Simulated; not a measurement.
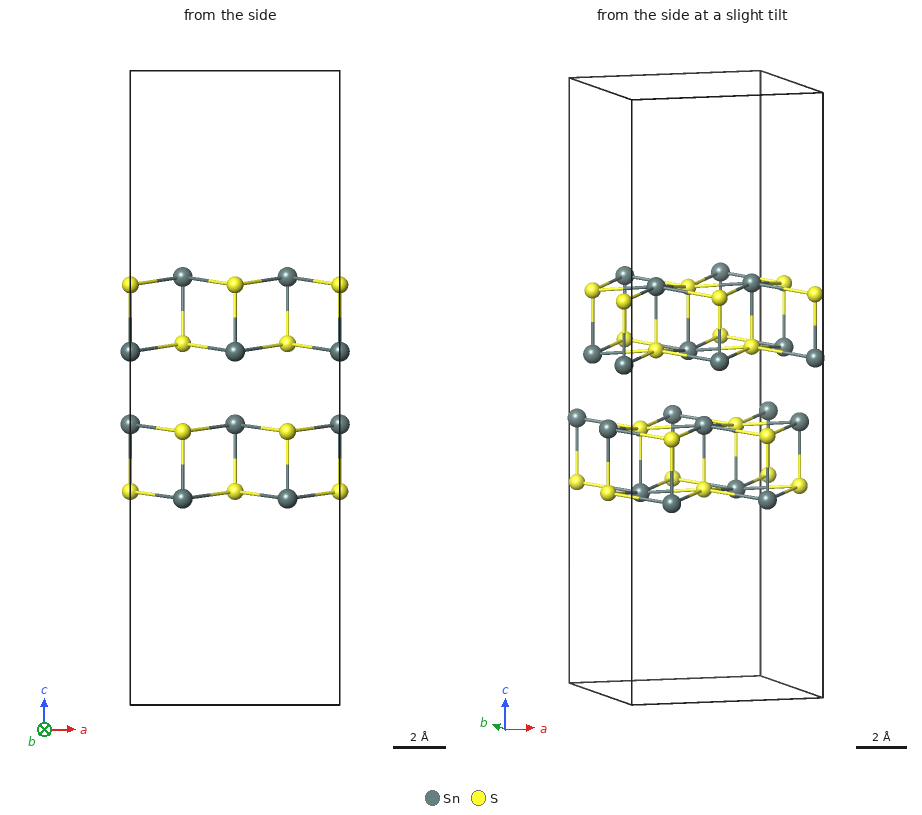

A ball-and-stick picture of a periodic slab, seen from the side and from the side at a slight tilt. The surface normal points up in side views; the box is the simulation cell.

The cell holds 16 Sn, 16 S. The slab was cut from bulk SnS (Cmcm).

Estimate the thickness.

Answer. About 9 Å from the lowest to the highest atom, with about 16 Å of vacuum to the next image.

Write the layer sequence, upper face first.

Answer. Four planes: SnS / SnS / SnS / SnS.

Which lattice plane is parallel to the surface?

Answer. (0 1 0).

The calculation: unnamed code, DFT PBE+D3(BJ), scalar-relativistic, plane waves, PAW, with plane-wave cutoff 420 eV, a 2×2×1 sampling of the Brillouin zone, Gaussian smearing of 0.05 eV, no spin polarisation.

State the positions of the band edges relative to the top vacuum level.

Answer. The valence edge lies 4.23 eV below it (ionisation potential) and the conduction edge 3.39 eV (electron affinity). These are Kohn-Sham band edges, only estimates of the true removal and addition energies, and on cut faces they can belong to dangling-bond states in place of the bulk bands.

Its origin is a measured structure from the Crystallography Open Database, from which, or from its relaxed cell, a slab was cut. The atoms were relaxed in a fixed cell with the program, DFT PBE+D3(BJ), scalar-relativistic, plane waves, PAW, but for 16 held in place.

A run of the PBE+D3(BJ) relaxation behind this (32 atoms in its input) took 2.1 min of wall time on 4 threads of Arm Neoverse V1, with a peak memory of 5.6 GiB. Launch command: `dft run input.yaml --threads 4 --pin off --max-ram 10240MiB --backend cpu --events-out ev --progress --plain --runs-dir out`. The host was shared, so the time is rough. The program was a development build.
